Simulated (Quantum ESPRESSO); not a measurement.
# A series of single points on CoO

System: CoO (2 atoms in the cell).
Method: Kohn-Sham DFT of a periodic cell, LDA, GBRV 1.5 LDA, spin-polarised (Quantum ESPRESSO 7.5).

The 7 runs differ only in the geometry, by an even scaling of the cell at fixed fractional positions. The structure derives from a Materials Project entry.

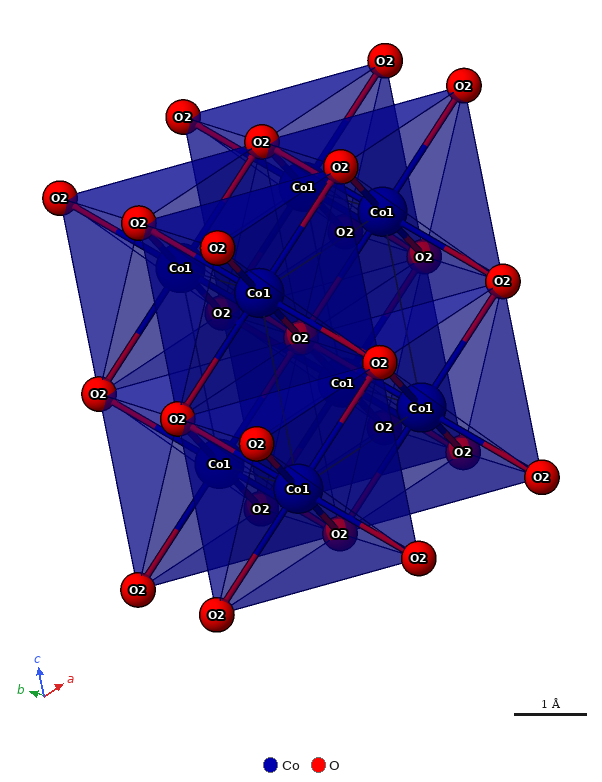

Figure 1. The structure of run 4 (polyhedral view of the cell of the calculation, seen slightly off an axis; polyhedra are completed across the faces of the cell; atoms are numbered from 1 in the order of the input). An atom can appear more than once, as a periodic image.

## Input of run 4
```
&CONTROL
  calculation = 'scf'
  prefix = 'pwscf'
  outdir = './tmp'
  pseudo_dir = './pseudo'
  tprnfor = .true.
  tstress = .true.
  disk_io = 'nowf'
/
&SYSTEM
  ibrav = 0
  nat = 2
  ntyp = 2
  ecutwfc = 56
  ecutrho = 448
  nbnd = 21
  occupations = 'smearing'
  smearing = 'fd'
  degauss = 0.00367493
  nspin = 2
  starting_magnetization(1) = 0.1176
  starting_magnetization(2) = 0
/
&ELECTRONS
  conv_thr = 4d-10
  electron_maxstep = 120
  mixing_beta = 0.3
/
ATOMIC_SPECIES
Co    58.9332 co_lda_v1.2.uspp.F.UPF
O     15.9990 o_lda_v1.2.uspp.F.UPF
CELL_PARAMETERS angstrom
   1.5054695445    0.8691832468    2.4399269062
  -1.5054695445    0.8691832468    2.4399269062
   0.0000000000   -1.7383664936    2.4399269062
ATOMIC_POSITIONS crystal
Co     0.0000000000    0.0000000000    0.0000000000
O      0.5000000000    0.5000000000    0.5000000000
K_POINTS automatic
11 11 11 0 0 0
```

Command:
```bash
OMP_NUM_THREADS=1 mpirun -n 2 pw.x -nk 2 -in pw.in > pw.out
```

Lattice vectors (Å) and fractional positions of run 4:
```
   1.505470    0.869183    2.439927
  -1.505470    0.869183    2.439927
   0.000000   -1.738366    2.439927
Co  0.000000  0.000000  0.000000
O   0.500000  0.500000  0.500000
```

Run 2 differs from it as follows:
```diff
-   1.5054695445    0.8691832468    2.4399269062
-  -1.5054695445    0.8691832468    2.4399269062
-   0.0000000000   -1.7383664936    2.4399269062
+   1.4851228673    0.8574360872    2.4069508786
+  -1.4851228673    0.8574360872    2.4069508786
+   0.0000000000   -1.7148721745    2.4069508786
```

## Results, with one run withheld

```tsv
run	volume per atom (Å³)	free energy per atom, from the lowest run given (meV)	pressure (GPa)
1	9.003	0.00	−7.67
2	9.195	?	?
3	9.387	25.55	−14.17
4	9.578	43.86	−16.98
5	9.770	65.50	−19.68
6	9.961	90.31	−22.24
7	10.153	118.08	−24.66
```

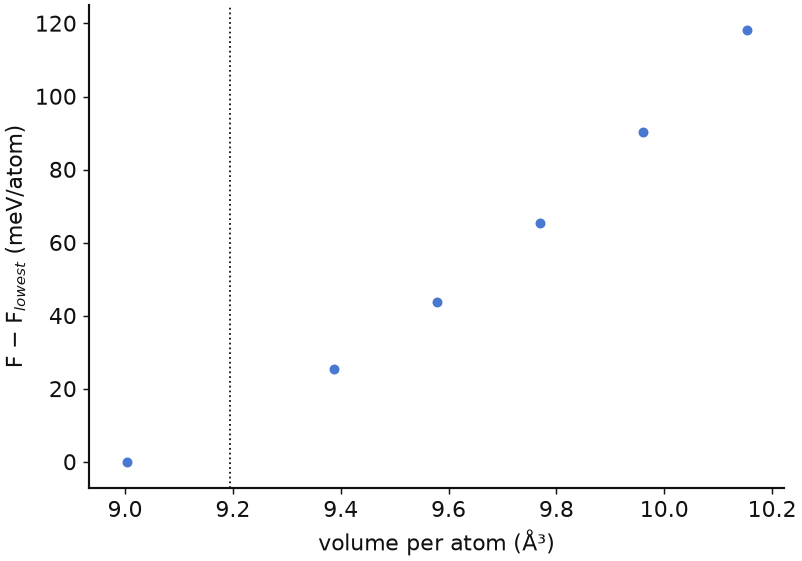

Figure 2. Free energy per atom of the runs given; the dotted line marks run 2.

Fit the runs given and predict run 2.

A cubic polynomial in V^(−2/3) (the Birch–Murnaghan form), fitted to the 6 runs given, misses them by at most 0.05 meV per atom. With x = V^(−2/3) − 0.22093 Å⁻², it reads F = 49.359 − 7143.4 x + 2.3294e+05 x² − 8.4243e+05 x³ (meV per atom). At run 2 it gives 10.84 meV per atom, and the run itself gives 10.80. The slope of the fit gives a pressure −dF/dV of −10.70 GPa there, and the run prints −11.02 GPa. The two needn't agree exactly: the fit is approximate, and the printed stress carries an error of its own. The fit has no minimum inside this range.

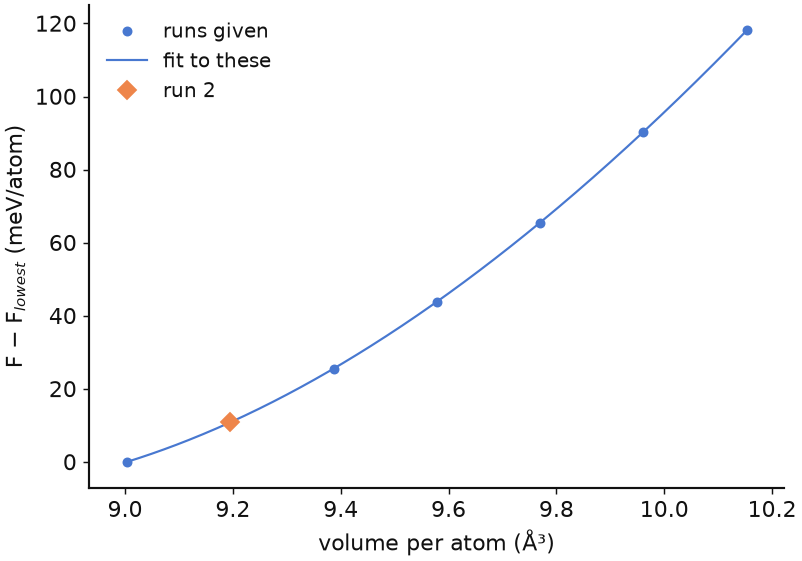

Figure 3. The fit and the withheld run.

## Some lines of the output (run 2)
```
[...]
     total energy              =    -330.55296925 Ry
     total energy              =    -330.55285195 Ry
     total energy              =    -330.55290432 Ry
     total energy              =    -330.55293188 Ry
     total energy              =    -330.55295677 Ry
     total energy              =    -330.55296575 Ry
     total energy              =    -330.55296591 Ry
     total energy              =    -330.55296609 Ry
     total energy              =    -330.55296610 Ry
     the Fermi energy is    14.4924 ev
!    total energy              =    -330.55296610 Ry
     The total energy is F=E-TS. E is the sum of the following terms:
     Computing stress (Cartesian axis) and pressure
          total   stress  (Ry/bohr**3)                   (kbar)     P=     -110.16
```

Timing: 7 timed runs behind this (LDA single point; inputs of 2 atoms) needed 63 to 77 s of wall time each (median 72 s), on 2 MPI ranks of Arm Neoverse V2. The hosts were shared, so the times are rough.
